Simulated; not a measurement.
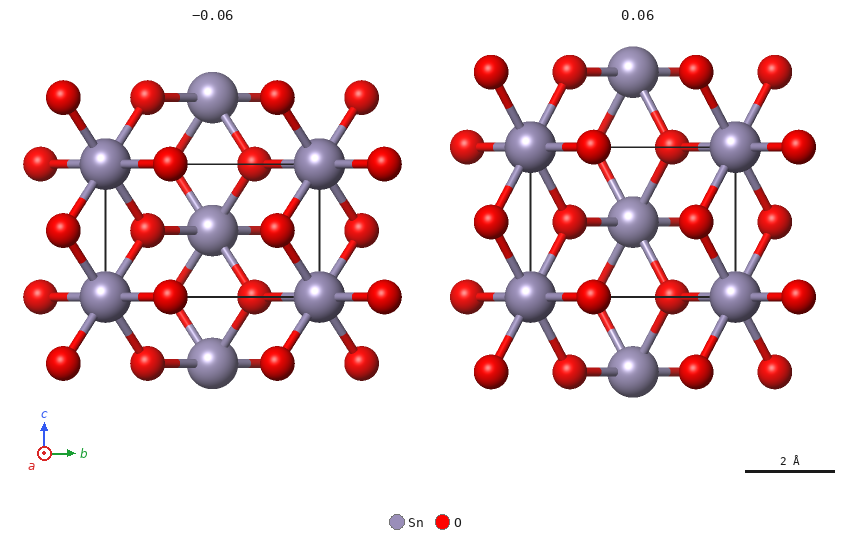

Solid SnO2 (set up in Pnnm), under uniaxial strain along c (a, b and atoms relaxed), with energies (extrapolated to zero smearing) counted from the relaxed crystal, which is the row at zero. The picture shows the first and the last member. Style: ball-and-stick. Shown: the cell of the calculation, along the a axis.

Computed with an electronic-structure code: DFT LDA, scalar-relativistic, plane waves, PAW. Set-up: plane-wave cutoff 420 eV; k-point mesh 6 × 6 × 8; occupations gaussian; smearing width 0.02 eV; no spin polarisation; force threshold 0.008 eV/Å.

```json
{"strain": "−0.06", "energy (meV/atom)": "48.63", "a (Å)": "4.827", "b (Å)": "4.828", "c (Å)": "2.999", "band gap (eV)": "1.54"}
{"strain": "−0.04", "energy (meV/atom)": "20.75", "a (Å)": "4.792", "b (Å)": "4.792", "c (Å)": "3.062", "band gap (eV)": "1.42"}
{"strain": "−0.02", "energy (meV/atom)": "4.93", "a (Å)": "4.757", "b (Å)": "4.757", "c (Å)": "3.126", "band gap (eV)": "1.30"}
{"strain": "0.0", "energy (meV/atom)": "0.00", "a (Å)": "4.721", "b (Å)": "4.724", "c (Å)": "3.190", "band gap (eV)": "1.16"}
{"strain": "0.02", "energy (meV/atom)": "?", "a (Å)": "?", "b (Å)": "?", "c (Å)": "?", "band gap (eV)": "?"}
{"strain": "0.04", "energy (meV/atom)": "16.95", "a (Å)": "4.656", "b (Å)": "4.656", "c (Å)": "3.318", "band gap (eV)": "0.90"}
{"strain": "0.06", "energy (meV/atom)": "36.47", "a (Å)": "4.624", "b (Å)": "4.624", "c (Å)": "3.381", "band gap (eV)": "0.78"}
```

One row is withheld. What does the calculation give there?

A parabola through three neighbouring rows (0.0, 0.04, 0.06) gives, with Lagrange weights, (0.3333)(0.00) + (1.0000)(16.95) + (−0.3333)(36.47) = 4.79 meV/atom. The calculation gives 4.42 meV/atom (a = 4.688 Å, b = 4.689 Å, c = 3.254 Å). The estimate is 0.37 meV/atom too high. For the gap a parabola through the rows 0.0, 0.04, 0.06 gives 1.03 eV, and the calculation 1.03 eV (semilocal gaps, lower than measured ones as a rule). From the first member to the last: O–Sn 2.013 → 2.106 Å, O–Sn 2.070 → 2.014 Å.

The whole series:

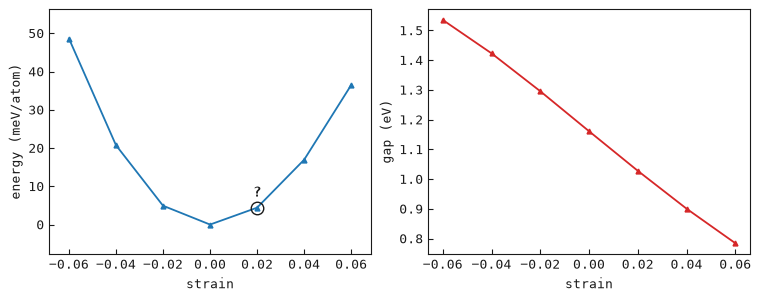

Each member starts from this one structure; whether another phase lies lower wasn't checked.

Wall time of the runs with 6 atoms in the input, where recorded: LDA single point, 18 s; LDA cell relaxation (6 runs), 2 to 2.7 min each. They ran on one thread of Intel Xeon at 2.5 GHz (Skylake/Cascade Lake). Launch command: `dft run input.yaml --threads 1 --pin off --max-ram 2560MiB --backend cpu --events-out ev --progress --plain --runs-dir out`. The times give a sense of scale, and aren't a controlled comparison. The hosts were shared, and the program was a development build.
